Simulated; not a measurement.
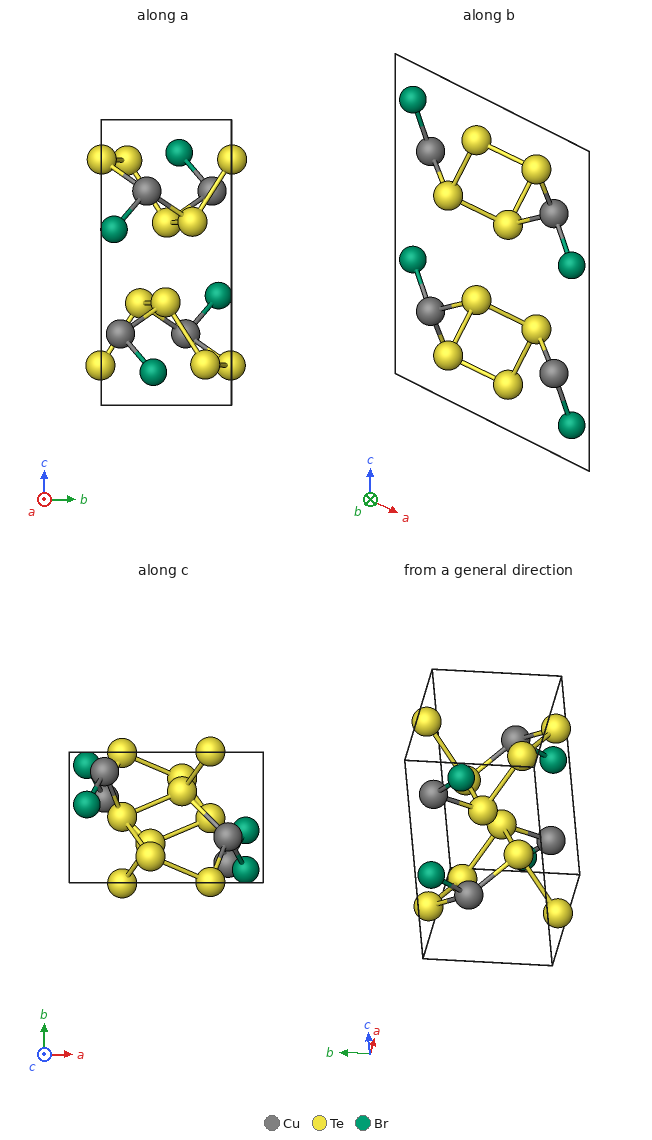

An orthographic ball-and-stick view of the structure, along the a axis, along the b axis, along the c axis and from a general direction. One conventional unit cell is framed, with atoms on its boundary repeated.

The cell is given by a = 8.35 Å, b = 5.02 Å, c = 12.31 Å, α = 90.00°, β = 116.74°, γ = 90.00°.

Sticks mark Br–Cu up to 3.09 Å, Cu–Te up to 3.18 Å, Te–Te up to 3.20 Å (cut-off distances).

Which compound is drawn?

CuTe$_{2}$Br. The cell holds 4 Cu, 8 Te, 4 Br, counting shared atoms by their share.

What is the Hermann-Mauguin symbol of the space group?

P2_1/c (No. 14), with Cu on 4e, Te on 4e, Te on 4e and Br on 4e.

What is the coordination of Te?

Two Te and one Cu in a trigonal pyramidal arrangement (about 2.7 to 2.8 Å to Te, 2.5 Å to Cu).

What is the topology of the bonding, in broad terms?

The contacts within bonding distance build CuTe2Br layers parallel to (001).

Starting structure: a structure listed in the Materials Project. Earlier steps of the study may have refined or changed the cell and positions. It was run through an electronic-structure code as a DFT input.

The PBE band structure behind this (16 atoms in its input) took 27 s on one NVIDIA H100 GPU, with 2 threads of AMD EPYC 7R13 (Zen 3). The host was shared, so the time is rough. The program was a development build.
